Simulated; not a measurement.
# Two runs on Ta

System: Ta (P-1, 2 atoms in the cell).
Method of run 1: DFT LDA, scalar-relativistic, plane waves, PAW, no spin polarisation.

The structure derives from a Materials Project entry. Text and figures count atoms from 1; the logs count them from 0 in places.

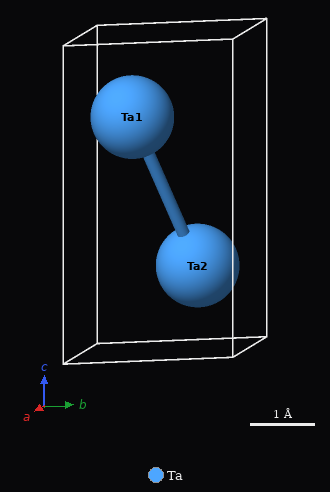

Fig. 1: The input geometry (ball-and-stick view of the cell of the calculation, seen slightly off an axis; atoms are numbered from 1 in the order of the input). Near neighbours in the crystal (not all of them lie inside the picture): Ta has 12 Ta at 2.84 to 3.06 Å.

The input, run 1:
```yaml
crystal:
  lattice:
    - [2.8385205513, 0.0, 0.0]
    - [-1.4192602757, 2.4582309066, 0.0]
    - [0.0, 0.0, 5.0658835747]
  atoms:
    - { symbol: Ta, position: [0.6768599404, 0.3429975353, 0.7479866166] }
    - { symbol: Ta, position: [0.3231400596, 0.6570024647, 0.2520133834] }
basis:
  ecutwfc: 420
kpoints:
  mp_grid: { grid: [12, 12, 8] }
hamiltonian:
  xc: lda
scf:
  occupations: { method: gaussian, width: 0.15 }
output:
  forces: true
  stress: true
  eigenvalues: true
  write_density: true
  write_potential: true
  elf: true
  volumetric_format: npy
```

Launched with:
```bash
dft run input.yaml --threads 2 --pin off --max-ram 5120MiB --backend cpu --events-out ev --progress --plain --runs-dir out
```

Hardware: 2 threads of AMD EPYC (Zen 3), 32 GiB of memory available, shared host.

Output, shortened to warnings, some set-up lines, iterations and results (run 1):
```
Basis set: ecut = 420 eV, 701 PW (Γ)
Symmetry: 2 space group operations
k-points: 580 of 1152
Initial density: superposition of atomic densities (neutral atoms: chi_scale 0, normalization atom), corrected by the library's trained network
[...]
SCF iter   1: F=—  HF=-19364.636364 eV  |F-HF|=—  |Δ(HF+E_count)|=         —  Δρ=8.59e-3  dr2=2.36e-2  ethr=1.77e-3  ⟨swp⟩=5.1  Hψ=43886  notcnv=0
SCF iter   2: F=—  HF=-19364.631407 eV  |F-HF|=—  |Δ(HF+E_count)|=   4.96e-3  Δρ=5.41e-3  dr2=1.00e-2  ethr=9.06e-5  ⟨swp⟩=1.0  Hψ=14603  notcnv=0
SCF iter   3: F=—  HF=-19364.628021 eV  |F-HF|=—  |Δ(HF+E_count)|=   3.39e-3  Δρ=5.30e-4  dr2=5.55e-5  ethr=3.86e-5  ⟨swp⟩=2.0  Hψ=12716  notcnv=0
SCF iter   4: F=—  HF=-19364.628003 eV  |F-HF|=—  |Δ(HF+E_count)|=   1.81e-5  Δρ=1.23e-4  dr2=3.30e-6  ethr=2.13e-7  ⟨swp⟩=2.7  Hψ=18709  notcnv=0
SCF iter   5: F=—  HF=-19364.628002 eV  |F-HF|=—  |Δ(HF+E_count)|=   5.09e-7  Δρ=3.32e-5  dr2=2.12e-7  ethr=1.27e-8  ⟨swp⟩=2.0  Hψ=11882  notcnv=0
SCF iter   6: F=-19364.628002 eV  HF=-19364.628002 eV  |F-HF|=1.02e-9  |Δ(HF+E_count)|=   4.67e-8  Δρ=4.29e-6  dr2=2.84e-9  ethr=3.85e-10  ⟨swp⟩=9.2  Hψ=63436  notcnv=0
SCF 1 converged in 6 iterations: F = -19364.628002 eV  dr2 = 2.84e-9
SCF converged after 6 iterations
Free energy (F): -19364.628002 eV
Harris-Foulkes:  -19364.628002 eV  (|F-HF|=1.02e-9)
Internal energy: -19364.604158 eV  (E = F + TS)
E sigma→0 (E₀):  -19364.616080 eV
Entropy (-TS):   -0.023845 eV (-11.922 meV/atom)
Fermi energy:    19.131646 eV
--- Per-component energies (eV) ---
  E_band       = -203.433458
  E_kinetic    = 734.974759
  E_local      = -1094.660597  (includes V_loc(G=0)·N_el)
  E_nonlocal   = 42.027765
  E_hartree    = 379.742532
  E_xc         = -434.267566
  E_vxc        = -408.908172  (∫ρ·V_xc dr)
  E_paw        = -16298.106942  (= ΣΔE_a)
  E_vpaw       = -236.352283  (= ΣTr[D̂ρ^β])
  E_aug_tail   = 0.000275  (compensation charges beyond the density's cutoff)
  E_ewald      = -2694.832189
  E_core_change = 0.517806  (= ΣΔE_core)
  E_smearing   = -0.023845  (= −TS)
  E_closure    = 0.000000  (closes the sum)
  Σ components = -19364.628002   (vs F -19364.628002, Δ=0.00e0)
--- Forces (eV/Å), atoms counted from 1 ---
  atom   1  Ta     0.01678810     0.05326668     0.25557206
  atom   2  Ta    -0.01678810    -0.05326668    -0.25557206
  max |Σ_I F_I| component: 0.00e0 eV/Å
--- Stress (GPa, compression-positive) ---
        0.570404       0.643492       0.036273
        0.643492      -1.374484       0.058188
        0.036273       0.058188       0.332230
  P = ⅓ Tr σ = -0.1573 GPa (-1.573 kbar)
```

For run 2 the input was changed thus:
```diff
-    - { symbol: Ta, position: [0.6768599404, 0.3429975353, 0.7479866166] }
-    - { symbol: Ta, position: [0.3231400596, 0.6570024647, 0.2520133834] }
-basis:
-  ecutwfc: 420
+    - { symbol: Ta, position: [0.7499944635, 0.4999847183, 0.7500001871] }
+    - { symbol: Ta, position: [0.2500055365, 0.5000152817, 0.2499998129] }
-  write_density: true
-  write_potential: true
-  elf: true
-  volumetric_format: npy
+accuracy: low
```

What does this change do to the results?

With the same functional and potentials, run 2 lies 140.6 meV per atom lower (other lines of the input change too). The pressure goes from −0.16 to −1.00 GPa. The largest force goes from 0.262 to 0.000 eV/Å. The number of SCF iterations is the same. The irreducible k-points go from 580 to 215. On the same kind of shared host run 2 took about 0.23 times as long.

Output, shortened to warnings, some set-up lines, iterations and results (run 2):
```
Warning: the atoms were moved onto the symmetric positions of the space group found under crystal.symmetry.tolerance 1.0e-5 (fractional; no operation is sought that the atoms, as they stand in a round, miss by more than twice it, and no atom is moved by as much as it), and the run uses the moved positions. Before a round's move an operation carried an atom to 1.21e-5 Å from where it should land, …
Basis set: ecut = 420 eV, 701 PW (Γ)
Symmetry: 8 space group operations
k-points: 215 of 1152
Initial density: superposition of atomic densities (neutral atoms: chi_scale 0, normalization atom), corrected by the library's trained network
[...]
SCF iter   1: F=—  HF=-19364.912091 eV  |F-HF|=—  |Δ(HF+E_count)|=         —  Δρ=6.02e-3  dr2=9.02e-3  ethr=1.77e-3  ⟨swp⟩=5.1  Hψ=16398  notcnv=0
SCF iter   2: F=—  HF=-19364.910261 eV  |F-HF|=—  |Δ(HF+E_count)|=   1.83e-3  Δρ=3.70e-3  dr2=3.78e-3  ethr=3.47e-5  ⟨swp⟩=1.3  Hψ=5566  notcnv=0
SCF iter   3: F=—  HF=-19364.909168 eV  |F-HF|=—  |Δ(HF+E_count)|=   1.09e-3  Δρ=4.24e-4  dr2=2.50e-5  ethr=1.46e-5  ⟨swp⟩=2.1  Hψ=4796  notcnv=0
SCF iter   4: F=—  HF=-19364.909155 eV  |F-HF|=—  |Δ(HF+E_count)|=   1.22e-5  Δρ=1.02e-4  dr2=2.23e-6  ethr=9.61e-8  ⟨swp⟩=2.4  Hψ=6253  notcnv=0
SCF iter   5: F=-19364.909155 eV  HF=-19364.909155 eV  |F-HF|=8.68e-9  |Δ(HF+E_count)|=   3.52e-7  Δρ=1.86e-5  dr2=5.08e-8  ethr=8.56e-9  ⟨swp⟩=2.0  Hψ=4465  notcnv=0
SCF iter   6: F=-19364.909155 eV  HF=-19364.909155 eV  |F-HF|=1.58e-9  |Δ(HF+E_count)|=   3.92e-9  Δρ=4.74e-6  dr2=3.43e-9  ethr=1.95e-10  ⟨swp⟩=3.2  Hψ=11920  notcnv=0
SCF 1 converged in 6 iterations: F = -19364.909155 eV  dr2 = 3.43e-9
SCF converged after 6 iterations
Free energy (F): -19364.909155 eV
Harris-Foulkes:  -19364.909155 eV  (|F-HF|=1.58e-9)
Internal energy: -19364.887295 eV  (E = F + TS)
E sigma→0 (E₀):  -19364.898225 eV
Entropy (-TS):   -0.021860 eV (-10.930 meV/atom)
Fermi energy:    18.992748 eV
--- Per-component energies (eV) ---
  E_band       = -204.813188
  E_kinetic    = 734.738375
  E_local      = -1098.259833  (includes V_loc(G=0)·N_el)
  E_nonlocal   = 42.000885
  E_hartree    = 381.063498
  E_xc         = -434.301807
  E_vxc        = -408.949009  (∫ρ·V_xc dr)
  E_paw        = -16298.161363  (= ΣΔE_a)
  E_vpaw       = -236.470041  (= ΣTr[D̂ρ^β])
  E_aug_tail   = 0.000261  (compensation charges beyond the density's cutoff)
  E_ewald      = -2692.485116
  E_core_change = 0.517806  (= ΣΔE_core)
  E_smearing   = -0.021860  (= −TS)
  E_closure    = 0.000000  (closes the sum)
  Σ components = -19364.909155   (vs F -19364.909155, Δ=0.00e0)
--- Forces (eV/Å), atoms counted from 1 ---
  atom   1  Ta    -0.00000000     0.00017057    -0.00000000
  atom   2  Ta     0.00000000    -0.00017057     0.00000000
  max |Σ_I F_I| component: 0.00e0 eV/Å
--- Stress (GPa, compression-positive) ---
       14.013105       0.000000      -0.000000
        0.000000      -5.803142       0.000000
       -0.000000       0.000000     -11.197572
  P = ⅓ Tr σ = -0.9959 GPa (-9.959 kbar)
```

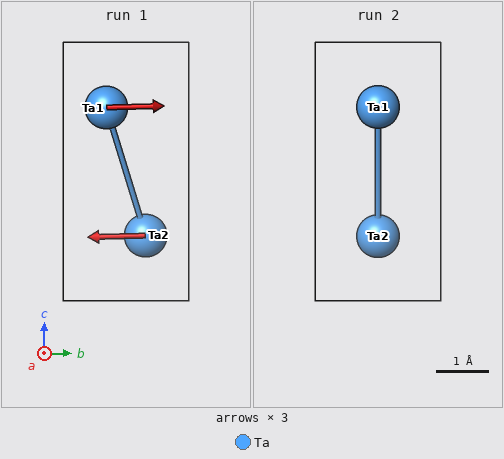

Fig. 2: The two input geometries at one scale (ball-and-stick view of the cell of the calculation, along the a axis). The red arrows on the first give the shifts of the atoms relative to the cell, with their mean removed, magnified 3 times. The largest moves, 0.39 Å, are those of Ta1 and Ta2. (The mean shift of all atoms is removed.) The cell doesn't change. Among the contacts that change: Ta1–Ta2 3.026 → 3.530 Å.

The two runs side by side:

| quantity | run 1 | run 2 |
| --- | --- | --- |
| outcome | converged | converged |
| free energy per atom (eV) | −9682.3140 | −9682.4546 |
| energy per atom, smearing taken to zero (eV) | −9682.3080 | −9682.4491 |
| gap on the mesh (eV) | 0.00 | 0.00 |
| pressure (GPa) | −0.16 | −1.00 |
| largest force (eV/Å) | 0.262 | 0.000 |
| SCF iterations | 6 | 6 |
| irreducible k-points | 580 | 215 |
| plane waves at Γ | 701 | 701 |
| wall time (shared host) | 9.8 s | 2.3 s |

For both runs: Spin–orbit coupling is left out, which matters for Ta. For run 2: These settings are looser than, or depart from, a standard set-up, so the numbers are not reference values for this system. Warnings: the structure was made exactly symmetric. The input asks for low accuracy.
